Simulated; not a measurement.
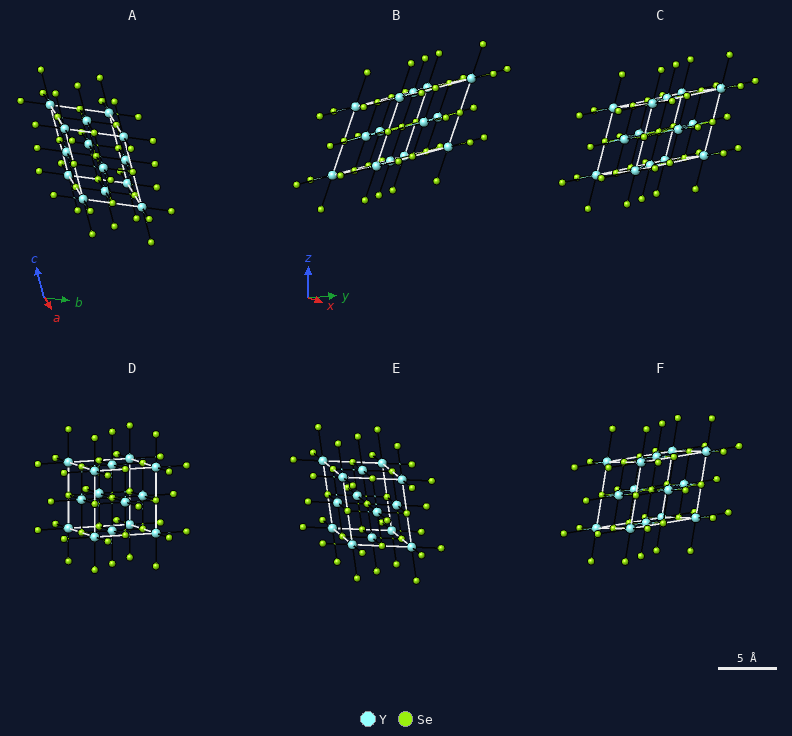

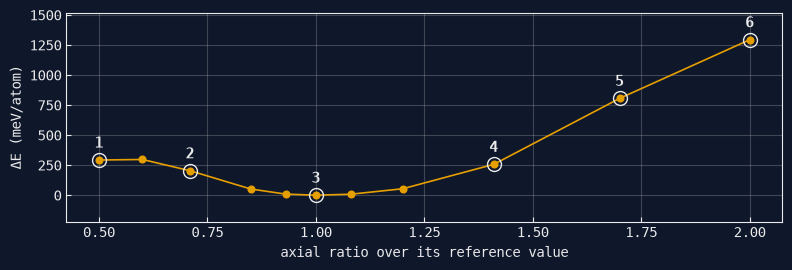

Energy scan for solid YSe (Fm-3m), in which the ratio of the cell's length along [111] to its lengths across, counted as 1 for the reference, is changed at fixed volume (a trigonal path), with the atoms kept at their fractional coordinates. x, y and z are the Cartesian axes of the input. The frames are shuffled; the numbered points of the plot belong to them. Style: ball-and-stick. Shown: the conventional cell (4 times the calculation's cell), slightly off an axis. Lengths and directions refer to the drawn axes.

All numbers below come from an electronic-structure code, DFT PBEsol, scalar-relativistic, plane waves, PAW. (plane-wave cutoff 420 eV; k-point mesh 16 × 16 × 16; occupations gaussian; smearing width 0.15 eV; no spin polarisation). Energies (free energies at the smearing named) are counted from the cell as listed in its source, which wasn't relaxed.

Match the frames to the points.

Point 1 is frame A (the relative ratio 0.50, 293 meV/atom); 2 is frame E (the relative ratio 0.71, 203 meV/atom); 3 is frame D (the relative ratio 1.00, 0 meV/atom); 4 is frame F (the relative ratio 1.41, 257 meV/atom); 5 is frame C (the relative ratio 1.70, 806 meV/atom); 6 is frame B (the relative ratio 2.00, 1294 meV/atom). The lowest computed point lies at the relative ratio 1.00 (0 meV/atom). The unrelaxed reference is under a pressure of −2.5 GPa. The distortion takes the space group from Fm-3m to R-3m, except for Pm-3m at 0.50. At the relative ratio 2.00 the cell of the drawing goes a 5.750 → 6.454 Å, b 5.750 → 6.454 Å, c 5.750 → 6.454 Å, α 90.0° → 60.0°, β 90.0° → 60.0°, γ 90.0° → 60.0°.

Time and hardware: 11 of the runs behind this (PBEsol single point; inputs of 2 atoms) needed 5 to 17 s of wall time each (median 14 s), on one thread of Arm Neoverse V2. Launch command: `dft run input.yaml --threads 1 --pin off --max-ram 2560MiB --backend cpu --events-out ev --progress --plain --runs-dir out`. The hosts were shared with other jobs. The program was a development build.
